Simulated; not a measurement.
**Two runs on TiAl**

System: TiAl (Cmmm, 2 atoms in the cell).
Method of run A: DFT PBEsol, scalar-relativistic, plane waves, PAW, no spin polarisation.

The structure derives from a Materials Project entry. Text and figures count atoms from 1; the logs count them from 0 in places.

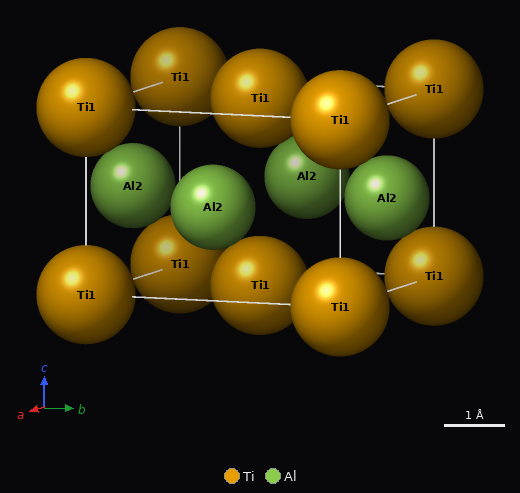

Fig. 1: The structure as given in the input (spheres-only view of the cell 2 times as large as that of the calculation, set on its symmetry axes, seen slightly off an axis; atoms are numbered from 1 in the order of the input).

**The input, run A**
```yaml
crystal:
  lattice:
    - [3.1564740774, 0.0, 0.0]
    - [0.0, 3.1564740774, -0.0631294815]
    - [0.0, -0.0631294815, 3.1564740774]
  atoms:
    - { symbol: Ti, position: [0.0, 0.0, 0.0] }
    - { symbol: Al, position: [0.5, 0.5, 0.5] }
basis:
  ecutwfc: 420
kpoints:
  mp_grid: { grid: [20, 20, 20] }
hamiltonian:
  xc: pbesol
scf:
  occupations: { method: gaussian, width: 0.15 }
output:
  forces: true
  stress: true
  eigenvalues: true
```

Command:
```bash
dft run input.yaml --threads 1 --pin off --max-ram 2560MiB --backend cpu --events-out ev --progress --plain --runs-dir out
```

Hardware: 1 thread of AMD EPYC (Zen 5), 32 GiB of memory available, shared host.

**Output, shortened to warnings, some set-up lines, iterations and results (run A)**
```
Basis set: ecut = 420 eV, 619 PW (Γ), exchange–correlation on 48×48×48 points (8 copies of the dense FFT grid, shifted against one another)
Symmetry: 8 space group operations
k-points: 1221 of 8000
Initial density: superposition of atomic densities (neutral atoms: chi_scale 0, normalization atom), corrected by the library's trained network
[...]
SCF iter   1: F=—  HF=-2998.990040 eV  |F-HF|=—  |Δ(HF+E_count)|=         —  Δρ=5.06e-3  dr2=1.21e-2  ethr=1.77e-3  ⟨swp⟩=5.0  Hψ=75666  notcnv=0
SCF iter   2: F=—  HF=-2998.988261 eV  |F-HF|=—  |Δ(HF+E_count)|=   1.78e-3  Δρ=3.55e-3  dr2=7.14e-3  ethr=8.05e-5  ⟨swp⟩=1.0  Hψ=24420  notcnv=0
SCF iter   3: F=—  HF=-2998.986368 eV  |F-HF|=—  |Δ(HF+E_count)|=   1.89e-3  Δρ=5.67e-4  dr2=4.81e-5  ethr=4.76e-5  ⟨swp⟩=2.1  Hψ=18249  notcnv=0
SCF iter   4: F=—  HF=-2998.986368 eV  |F-HF|=—  |Δ(HF+E_count)|=   9.55e-8  Δρ=1.21e-4  dr2=2.04e-6  ethr=3.20e-7  ⟨swp⟩=3.0  Hψ=24925  notcnv=0
SCF iter   5: F=—  HF=-2998.986368 eV  |F-HF|=—  |Δ(HF+E_count)|=   5.55e-7  Δρ=2.11e-5  dr2=1.25e-7  ethr=1.36e-8  ⟨swp⟩=2.6  Hψ=22308  notcnv=0
SCF iter   6: F=-2998.986368 eV  HF=-2998.986368 eV  |F-HF|=1.46e-10  |Δ(HF+E_count)|=   3.41e-8  Δρ=2.85e-6  dr2=1.53e-9  ethr=6.67e-10  ⟨swp⟩=4.5  Hψ=49444  notcnv=0
SCF 1 converged in 6 iterations: F = -2998.986368 eV  dr2 = 1.53e-9
SCF converged after 6 iterations
Free energy (F): -2998.986368 eV
Harris-Foulkes:  -2998.986368 eV  (|F-HF|=1.46e-10)
Internal energy: -2998.959022 eV  (E = F + TS)
E sigma→0 (E₀):  -2998.972695 eV
Entropy (-TS):   -0.027345 eV (-13.673 meV/atom)
Fermi energy:    11.627954 eV
--- Per-component energies (eV) ---
  E_band       = -158.221993
  E_kinetic    = 297.307916
  E_local      = -1011.069165  (includes V_loc(G=0)·N_el)
  E_nonlocal   = 20.745552
  E_hartree    = 430.793969
  E_xc         = -136.946529
  E_vxc        = -151.752553  (∫ρ·V_xc dr)
  E_paw        = -1477.963027  (= ΣΔE_a)
  E_vpaw       = -175.041146  (= ΣTr[D̂ρ^β])
  E_aug_tail   = 0.000113  (compensation charges beyond the density's cutoff)
  E_ewald      = -1121.986374
  E_core_change = 0.158523  (= ΣΔE_core)
  E_smearing   = -0.027345  (= −TS)
  E_closure    = 0.000000  (closes the sum)
  Σ components = -2998.986368   (vs F -2998.986368, Δ=0.00e0)
--- Forces (eV/Å), atoms counted from 1 ---
  atom   1  Ti    -0.00000000     0.00000000    -0.00000000
  atom   2  Al     0.00000000     0.00000000     0.00000000
  max |Σ_I F_I| component: 4.93e-32 eV/Å
--- Stress (GPa, compression-positive) ---
        0.394382       0.000000       0.000000
        0.000000       0.138496       3.015462
       -0.000000       3.015462       0.138496
  P = ⅓ Tr σ = 0.2238 GPa (2.238 kbar)
```

The input of run B differs as follows (lines with − go, lines with + come):
```diff
-    - [0.0, 3.1564740774, -0.0631294815]
-    - [0.0, -0.0631294815, 3.1564740774]
+    - [0.0, 3.1564740774, 0.0473471112]
+    - [0.0, 0.0473471112, 3.1564740774]
+  algorithm: density_mixing
+  mixing: { algorithm: msr1, beta: 0.05, ndim: 4 }
```

Predict how the results change.

With the same functional and potentials, run B lies 2.6 meV per atom lower. The SCF takes 7 iterations against 6.

**Output, shortened to warnings, some set-up lines, iterations and results (run B)**
```
Basis set: ecut = 420 eV, 619 PW (Γ), exchange–correlation on 48×48×48 points (8 copies of the dense FFT grid, shifted against one another)
Symmetry: 8 space group operations
k-points: 1221 of 8000
Initial density: superposition of atomic densities (neutral atoms: chi_scale 0, normalization atom), corrected by the library's trained network
[...]
SCF iter   1: F=—  HF=-2998.995289 eV  |F-HF|=—  |Δ(HF+E_count)|=         —  Δρ=5.13e-3  dr2=1.25e-2  ethr=1.77e-3  ⟨swp⟩=5.0  Hψ=75675  notcnv=0
SCF iter   2: F=—  HF=-2998.994629 eV  |F-HF|=—  |Δ(HF+E_count)|=   6.60e-4  Δρ=4.82e-3  dr2=1.09e-2  ethr=8.33e-5  ⟨swp⟩=1.0  Hψ=24420  notcnv=0
SCF iter   3: F=—  HF=-2998.991707 eV  |F-HF|=—  |Δ(HF+E_count)|=   2.92e-3  Δρ=1.32e-3  dr2=6.39e-4  ethr=7.30e-5  ⟨swp⟩=1.9  Hψ=16594  notcnv=0
SCF iter   4: F=—  HF=-2998.991537 eV  |F-HF|=—  |Δ(HF+E_count)|=   1.70e-4  Δρ=4.28e-4  dr2=5.51e-5  ethr=4.26e-6  ⟨swp⟩=2.3  Hψ=18219  notcnv=0  defer=1
SCF iter   5: F=—  HF=-2998.991527 eV  |F-HF|=—  |Δ(HF+E_count)|=   9.63e-6  Δρ=1.27e-4  dr2=4.37e-6  ethr=3.68e-7  ⟨swp⟩=2.0  Hψ=17937  notcnv=0  defer=1
SCF iter   6: F=—  HF=-2998.991526 eV  |F-HF|=—  |Δ(HF+E_count)|=   1.48e-6  Δρ=3.11e-5  dr2=2.59e-7  ethr=2.91e-8  ⟨swp⟩=2.9  Hψ=24367  notcnv=0  defer=1
SCF iter   7: F=-2998.991526 eV  HF=-2998.991526 eV  |F-HF|=2.62e-8  |Δ(HF+E_count)|=   4.73e-8  Δρ=1.11e-5  dr2=3.71e-8  ethr=6.67e-10  ⟨swp⟩=5.2  Hψ=62066  notcnv=0
SCF 1 converged in 7 iterations: F = -2998.991526 eV  dr2 = 3.71e-8
SCF converged after 7 iterations
Free energy (F): -2998.991526 eV
Harris-Foulkes:  -2998.991526 eV  (|F-HF|=2.62e-8)
Internal energy: -2998.964226 eV  (E = F + TS)
E sigma→0 (E₀):  -2998.977876 eV
Entropy (-TS):   -0.027299 eV (-13.650 meV/atom)
Fermi energy:    11.632306 eV
--- Per-component energies (eV) ---
  E_band       = -158.236166
  E_kinetic    = 297.287106
  E_local      = -1011.125307  (includes V_loc(G=0)·N_el)
  E_nonlocal   = 20.735240
  E_hartree    = 430.820607
  E_xc         = -136.941379
  E_vxc        = -151.746159  (∫ρ·V_xc dr)
  E_paw        = -1477.956733  (= ΣΔE_a)
  E_vpaw       = -175.033415  (= ΣTr[D̂ρ^β])
  E_aug_tail   = 0.000112  (compensation charges beyond the density's cutoff)
  E_ewald      = -1121.942397
  E_core_change = 0.158523  (= ΣΔE_core)
  E_smearing   = -0.027299  (= −TS)
  E_closure    = 0.000000  (closes the sum)
  Σ components = -2998.991526   (vs F -2998.991526, Δ=0.00e0)
--- Forces (eV/Å), atoms counted from 1 ---
  atom   1  Ti    -0.00000000     0.00000000    -0.00000000
  atom   2  Al     0.00000000     0.00000000     0.00000000
  max |Σ_I F_I| component: 9.86e-32 eV/Å
--- Stress (GPa, compression-positive) ---
        0.231225      -0.000000       0.000000
        0.000000       0.084191      -2.239761
       -0.000000      -2.239761       0.084191
  P = ⅓ Tr σ = 0.1332 GPa (1.332 kbar)
```

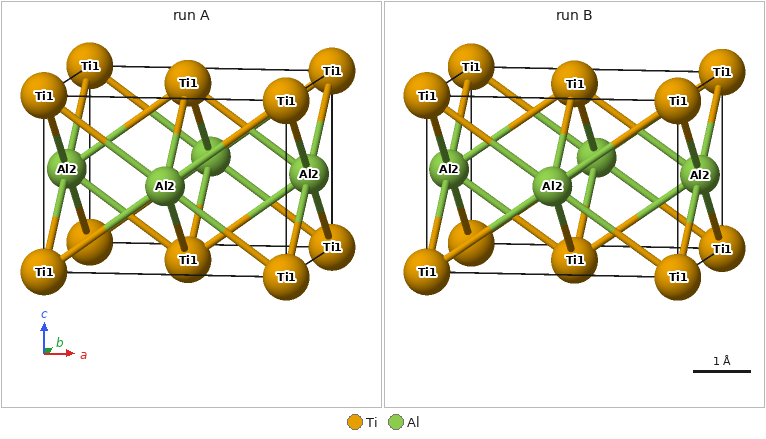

Fig. 2: The two input geometries at one scale (ball-and-stick view of the cell 2 times as large as that of the calculation, set on its symmetry axes, seen slightly off an axis). No atom moves by more than 0.005 Å relative to the cell. The drawn cell changes at constant volume: a 4.375 → 4.531 Å (+3.6 %), b 4.553 → 4.397 Å (−3.4 %), c stays at 3.156 Å. Among the contacts that change: Ti1–Al2 2.770 → 2.706 Å.

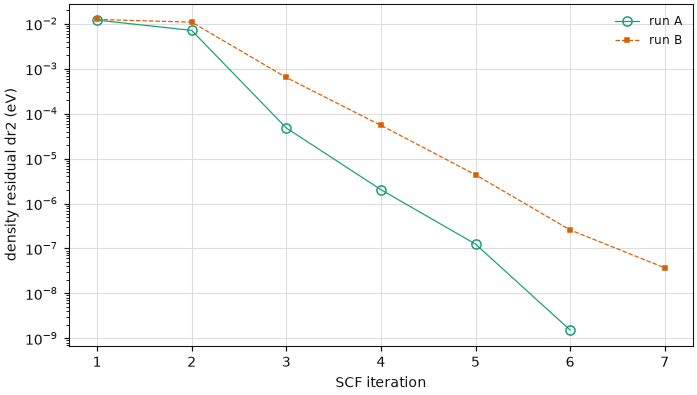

Fig. 3: Convergence of the two runs: density residual dr2 against the SCF iteration. Run A takes 6 iterations in all, and run B takes 7.

**The two runs side by side**

```tsv
quantity	run A	run B
outcome	converged	converged
free energy per atom (eV)	−1499.4932	−1499.4958
energy per atom, smearing taken to zero (eV)	−1499.4863	−1499.4889
gap on the mesh (eV)	0.00	0.00
pressure (GPa)	0.22	0.13
largest force (eV/Å)	0.000	0.000
SCF iterations	6	7
irreducible k-points	1221	1221
plane waves at Γ	619	619
wall time (shared host)	10 s	11 s
```
